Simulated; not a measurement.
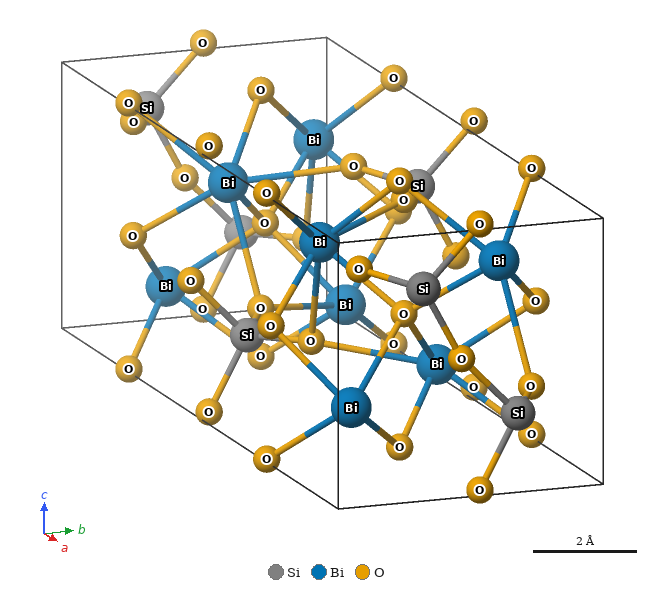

Ball-and-stick representation of a periodic structure, projected slightly off an axis. One conventional unit cell is framed, with atoms on its boundary repeated.

The box has a = 15.22 Å, b = 5.51 Å, c = 5.34 Å, α = 90.00°, β = 90.00°, γ = 90.00°.

The composition is SiBi$_{2}$O$_{5}$.

> What lattice type does the structure have?

Base-centred orthorhombic.

> What is Bi bonded to?

Each Bi has six O at about 2.2 to 2.5 Å.

> How many neighbours does Si have, and of what kind?

Four O in a distorted tetrahedral arrangement at about 1.6 to 1.7 Å.

> How far does the bonding extend?

The bonds build a three-dimensional framework.

The initial geometry was a structure listed in the Materials Project. The final geometry of a relaxation with DFT PBE+D3(BJ), scalar-relativistic, plane waves, PAW is shown.

Run time: the PBE+D3(BJ) cell relaxation behind this (16 atoms in its input) took 5.6 min of wall time on 4 threads of Arm Neoverse V1, with a peak memory of 1 GiB. The host was shared, and the program was a development build.
